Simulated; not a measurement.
Si$_{7}$Ge

```
Si Ge
1.0
    -5.13989    0.00000    5.46797
     5.79605    0.00000    5.46797
     0.00000    5.46797    0.00000
Si Ge
14 2
Direct
  0.00000 0.25272 0.24870
  0.50000 0.75272 0.24870
  0.25000 0.25000 0.50367
  0.75000 0.75000 0.50367
  0.75000 0.25000 0.50366
  0.25000 0.75000 0.50366
  0.50000 0.00000 0.00286
  0.00000 0.50000 0.00286
  0.50000 0.24728 0.24870
  0.00000 0.74728 0.24870
  0.25218 0.00000 0.74376
  0.75218 0.50000 0.74376
  0.74782 0.00000 0.74376
  0.24782 0.50000 0.74376
  0.00000 0.00000 0.00487
  0.50000 0.50000 0.00487
```

Space group Cmm2; a cell that goes back to a database of computed crystals (as listed there, or changed since), not necessarily the ambient phase.

Computed with DFT r2SCAN, scalar-relativistic, plane waves, PAW.

What can the converged valence pseudo-density and electron localisation function tell about the bonding?

Answer. Si–Si (2.39 Å): the density is about 0.56 e/Å³ at the midpoint; the ELF peaks at about 0.95 between the atoms (a shared electron pair).
Si–Ge (2.42 Å): the density is about 0.54 e/Å³ at the midpoint; the ELF peaks at about 0.95 between the atoms: a covalent bond.

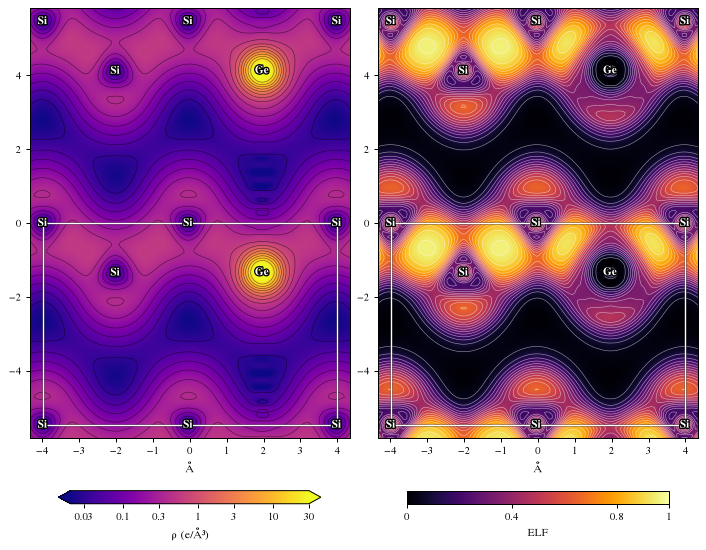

Computed valence pseudo-density and electron localisation function on the (100) plane of the conventional cell, in this order. 

The density is the valence pseudo-density of a PAW calculation; it isn't the true density close to the nuclei.

Time and hardware: the r2SCAN relaxation behind this (8 atoms in its input) needed 5.2 min of wall time on 2 threads of Arm Neoverse V1, with a peak memory of 1.5 GiB. The command was `dft run input.yaml --threads 2 --pin off --max-ram 5120MiB --backend cpu --events-out ev --progress --plain --runs-dir out`. The host was shared, so the time is rough. The program was a development build.
